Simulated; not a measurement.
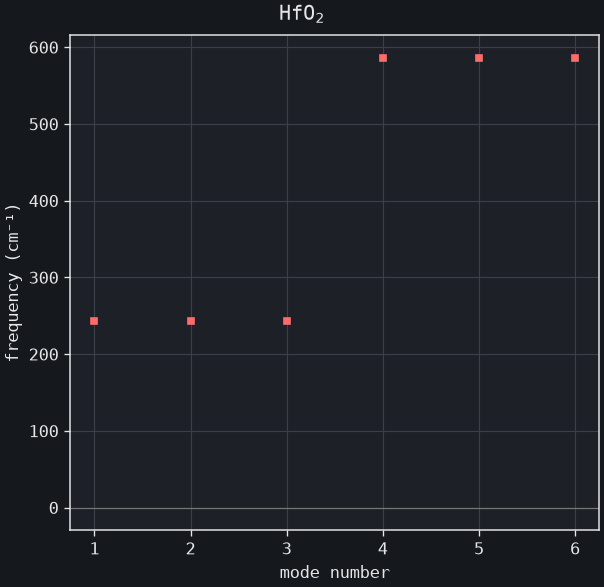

**Figure.** Zone-centre optical phonon frequencies (the three acoustic modes are left out) for HfO₂, space group Fm-3m (No. 225).

No frequency is imaginary, so the structure is stable to these displacements (zone-boundary modes weren't tested here). The highest mode lies at 586.1 cm⁻¹ (without the field of polar modes). The optical modes lie at 243.4 (×3), 586.1 (×3) cm⁻¹.

How it was computed, with an electronic-structure code: harmonic phonon frequencies at the zone centre with atoms at rest in the given cell, without the long-range term of polar modes, the three translations left out, imaginary frequencies are negative; plane waves with PAW datasets, Γ-centred k mesh. Level: PBE, no spin polarisation.

| setting | value |
| --- | --- |
| wave cutoff | 420 eV |
| k mesh | 8×8×8 |
| occupations | fixed |
| pressure | 7 GPa |
| phonon method | linear response |

Structure:
```
CELL_PARAMETERS angstrom
0.00000 2.52605 2.52605
2.52605 0.00000 2.52605
2.52605 2.52605 0.00000
ATOMIC_POSITIONS crystal
Hf 0.00000 0.00000 0.00000
O 0.25000 0.25000 0.25000
O 0.75000 0.75000 0.75000
```

Timing: the PBE phonon run behind this took 25 s of wall time on one thread of Intel Xeon Platinum 8488C (Sapphire Rapids), with a peak memory of 0.66 GiB. Command: `dft run input.yaml --threads 1 --pin off --max-ram 3072MiB --backend cpu --events-out ev --progress --plain --runs-dir out`. The host was shared, and the program was a development build.
